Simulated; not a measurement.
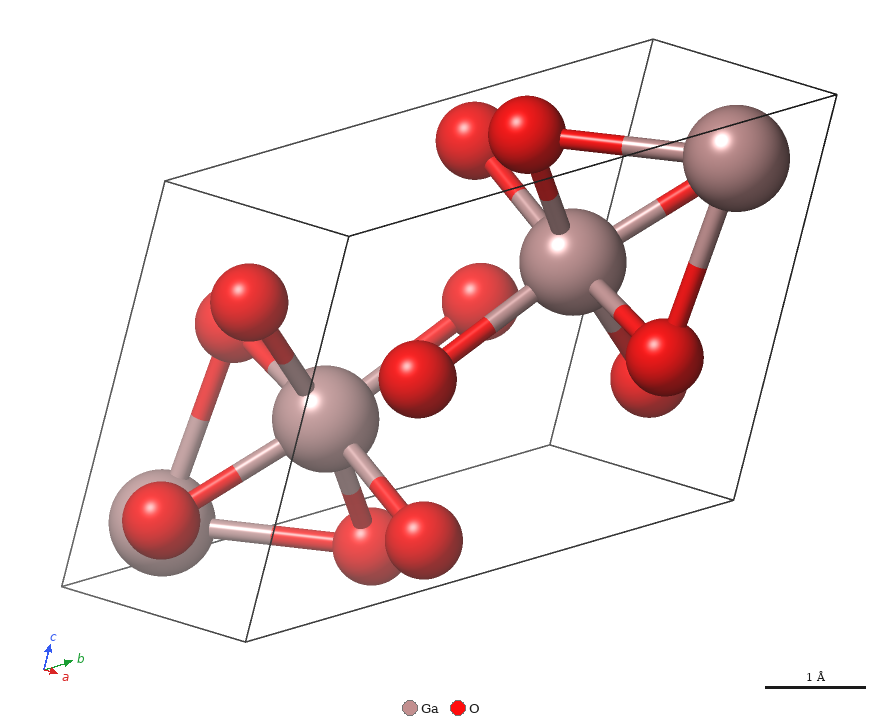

View slightly off an axis, drawn as a ball-and-stick model. The lines enclose the simulation cell; boundary atoms appear with their images.

Input deck:
```yaml
crystal:
  lattice:
    - [2.4923023535, 1.4389314347, 4.4806666158]
    - [-2.4923023535, 1.4389314347, 4.4806666158]
    - [0.0, -2.8778628693, 4.4806666158]
  atoms:
    - { symbol: Ga, position: [0.3405236098, 0.3405236098, 0.3405236098] }
    - { symbol: Ga, position: [0.1297189132, 0.1297189132, 0.1297189132] }
    - { symbol: Ga, position: [0.6594763902, 0.6594763902, 0.6594763902] }
    - { symbol: Ga, position: [0.8702810868, 0.8702810868, 0.8702810868] }
    - { symbol: O, position: [0.5495471485, 0.9422946581, 0.2582996653] }
    - { symbol: O, position: [0.2582996653, 0.5495471485, 0.9422946581] }
    - { symbol: O, position: [0.9422946581, 0.2582996653, 0.5495471485] }
    - { symbol: O, position: [0.4504528515, 0.0577053419, 0.7417003347] }
    - { symbol: O, position: [0.7417003347, 0.4504528515, 0.0577053419] }
    - { symbol: O, position: [0.0577053419, 0.7417003347, 0.4504528515] }
basis:
  ecutwfc: 500
kpoints:
  mp_grid: { grid: [6, 6, 6] }
hamiltonian:
  xc: r2scan
scf:
  occupations: { method: gaussian, width: 0.05 }
output:
  forces: true
  stress: true
  eigenvalues: true
```
Run as:
```sh
dft run input.yaml --threads 2 --pin off --max-ram 5120MiB --backend cpu --events-out ev --progress --plain --runs-dir out
```

Method used: DFT r2SCAN, scalar-relativistic, plane waves, PAW. It ran with a 500 eV plane-wave basis, k-point mesh 6×6×6, Gaussian smearing of 0.05 eV, no spin polarisation.

What is the band gap, if any?

Answer. An insulator at this level, with a gap of 3.48 eV on the k-mesh (the true edges may lie between mesh points, so the gap can be somewhat smaller).

Would the cell expand or shrink if it could?

Answer. The computed pressure is 3.2 GPa (compressed: it would expand). The stress isn't hydrostatic: its largest component is 3.7 GPa in size.

The structure was taken from a structure as deposited in the Crystallography Open Database. The cell was then strained or its atoms displaced on purpose. An electronic-structure calculation with the program was run on it.

At this level of theory the run's own cell isn't at rest (force components up to 1.6 eV/Å), so its distances can differ from those at equilibrium, the more so the softer the solid.

Run time: a run of the r2SCAN single point behind this (10 atoms in its input) took 9.4 s on 2 threads of virtual AMD Turin (Zen 5), with a peak memory of 0.8 GiB. The host was shared, and the program was a development build.
